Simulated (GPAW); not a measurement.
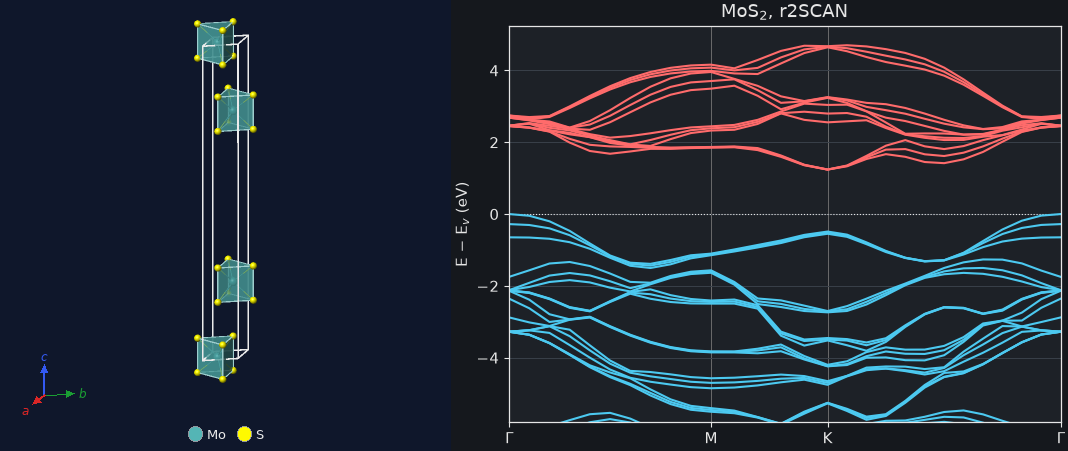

Band structure, beside the structure. Energies are counted from the top of the valence band.

Calculation on a slab of MoS2, 9 atoms in the cell.

Computed with GPAW: r2SCAN, GPAW PAW data sets (gpaw-data 1.2.1), no spin polarisation, no spin-orbit coupling, 6×6×1 k mesh, 600 eV cutoff, Fermi-Dirac smearing of 0.05 eV.

> What does the band structure say about the gap?

A semiconductor. The gap along this path is 1.24 eV and indirect, from the valence-band top at Γ to the conduction-band bottom at K; the smallest direct gap is 1.73 eV, at K.

> What are the direct gaps at K, Γ and M?

The direct gaps are 1.73 eV at K, 2.45 eV at Γ and 2.95 eV at M.

> How much do the top valence band and the lowest conduction band disperse along the path?

The top valence band spans 1.4 eV and the lowest conduction band 1.2 eV.

> How many bands meet at the valence-band top?

The top valence level at Γ is a single band, not degenerate (spin aside).

The PAW data sets were made with another functional. Spin-orbit coupling is left out, which matters for Mo. The spacing between the layers, which shifts such gaps, was taken as given. LDA, GGA and most meta-GGA functionals understate gaps.

Timing: the r2SCAN band structure behind this (9 atoms in its input) took 34 min on one thread of Arm Neoverse V2. The host was shared, so the time is rough.
